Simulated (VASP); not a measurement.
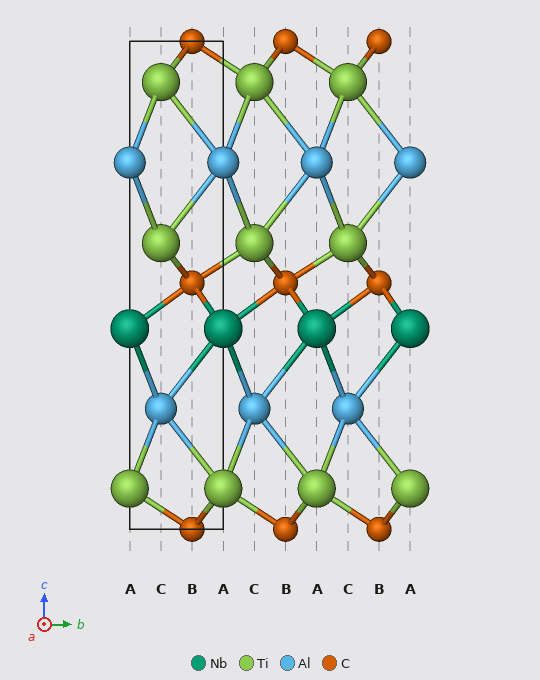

Projection along an edge of the hexagonal mesh, stacking direction c upwards. The dashed lines mark the three columns A (0, 0), B (1/3, 2/3) and C (2/3, 1/3). The sequence starts with the first layer at or above the cell's origin.

The compound is Ti₃NbAl₂C₂, taken as a cell listed in the Materials Project, as set up for an electronic-structure calculation.

Q: Give the sequence of layers in one repeat, with element and column.

A: C(B) – Ti(A) – Al(C) – Nb(A) – C(B) – Ti(C) – Al(A) – Ti(C) (eight layers in 13.86 Å).

Heights of the layers:

| layer | atoms (column) | height (Å) | to next (Å) |
| --- | --- | --- | --- |
| 1 | C(B) | 0.00 | 1.15 |
| 2 | Ti(A) | 1.15 | 2.27 |
| 3 | Al(C) | 3.42 | 2.28 |
| 4 | Nb(A) | 5.70 | 1.30 |
| 5 | C(B) | 7.00 | 1.13 |
| 6 | Ti(C) | 8.13 | 2.29 |
| 7 | Al(A) | 10.42 | 2.29 |
| 8 | Ti(C) | 12.70 | 1.16 |

Timing: the PBE single point behind this (8 atoms in its input) needed 90 s on one MPI rank of Intel Xeon 6975P-C (Granite Rapids). The command was `mpirun -np 1 vasp_std > vasp.out`. The host was shared with other jobs, which can slow a run.
